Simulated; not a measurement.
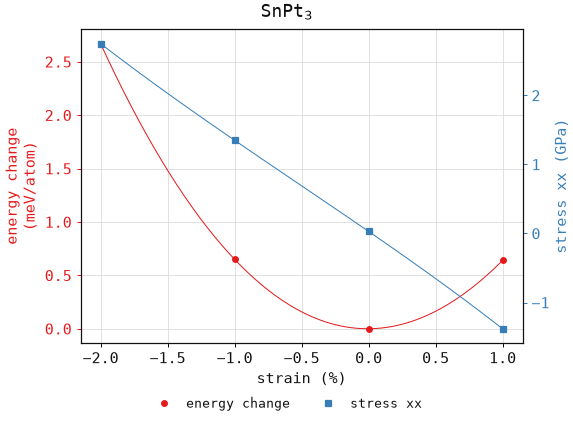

The picture above shows the energy change and stress xx against strain for SnPt₃, space group Pm-3m (No. 221).

The given structure:
```yaml
crystal:
  lattice:
    - [4.02514, 0.00000, 0.00000]
    - [0.00000, 4.02514, 0.00000]
    - [0.00000, 0.00000, 4.02514]
  atoms:
    - { symbol: Sn, position: [0.00000, 0.00000, 0.00000] }
    - { symbol: Pt, position: [0.00000, 0.50000, 0.50000] }
    - { symbol: Pt, position: [0.50000, 0.00000, 0.50000] }
    - { symbol: Pt, position: [0.50000, 0.50000, 0.00000] }
```

Method: energy, stress and cell of a relaxed crystal along a series of strains, atoms and what the cell freedom names relaxed within the symmetry; stress is positive in compression; plane waves with PAW datasets, Γ-centred k mesh; energies extrapolated to zero smearing. Level: r2SCAN, no spin polarisation.

```tsv
setting	value
wave cutoff	500 eV
k mesh	14×14×14
occupations	Gaussian
smearing width	0.1 eV
strain kind	uniaxial along a
cell freedom	lengths b and c free, angles held
```

> Does the undistorted structure sit at the bottom of the curve?

Yes: the energy rises on both sides of the starting structure, which is therefore a minimum along this path.

> How does the stress xx vary with strain?

It falls from 2.75 GPa at strain −2 % to −1.38 GPa at 1 %, and changes sign near 0 %.

The computed values:

```csv
strain (%),energy change (meV/atom),stress xx (GPa)
-2,2.67,2.75
-1,0.65,1.35
0,0.00,0.03
1,0.64,-1.38
```

Wall time of the runs with 4 atoms in the input: r2SCAN single point, 43 s; r2SCAN cell relaxation (3 runs), 6.9 to 8.2 min each. They ran on one thread of Arm Neoverse V1. Launch command: `dft run input.yaml --threads 1 --pin off --max-ram 2560MiB --backend cpu --events-out ev --progress --plain --runs-dir out`. The times give a sense of scale, and aren't a controlled comparison. The hosts were shared with other jobs. The program was a development build.
